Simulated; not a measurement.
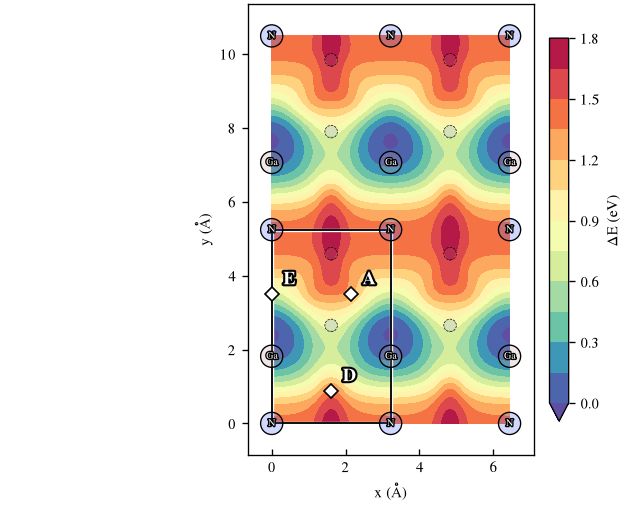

F on a GaN(100) slab cut from the P6_3mc phase, its upper half relaxed before the scan (16 atoms of substrate and one adsorbate in a 2 × 1 cell). F is moved over the surface cell; relaxed at each place: the height of the adsorbate's atoms; substrate rigid; the origin of the map has the adsorbate above N15. Places are given modulo a cell vector. The map is drawn in real space over the plane of the surface. Grid: 6 × 6 points; 24 points were computed and 12 follow by symmetry. Places are given in fractions of the 1 × 1 surface cell. Energies are in eV, from the lowest grid point. These are results of DFT PBE, scalar-relativistic, plane waves, PAW, not measurements. Settings: cutoff 420 eV, k-mesh 4×5×1, gaussian smearing 0.05 eV, spin-polarised.

In the figure: filled contours, labelled circles for the atoms of the top layer and small ones for the second layer, the outline of one cell of the 2 × 2 shown, lettered points. Between grid points the surface is interpolated.

> Is E the lowest point of the computed grid?

No. E lies 0.68 eV above the lowest grid point, which is at (0/6, 3/6) of the cell vectors [nearest 1 Ga at 1.85 Å].

> Rank the lettered points by energy, lowest first.

E (0.68 eV), A (1.23 eV), D (1.39 eV).

PAW datasets: the set soft_1.

Time and hardware: the run behind this (17 atoms in its input) needed 72 min (wall time) on 4 threads of Intel Xeon Platinum 8259CL (Skylake/Cascade Lake). The command was `dft run input.yaml --threads 4 --pin off --max-ram 12288MiB --backend cpu --events-out ev --progress --plain --runs-dir out`. The host was shared, and the program was a development build.
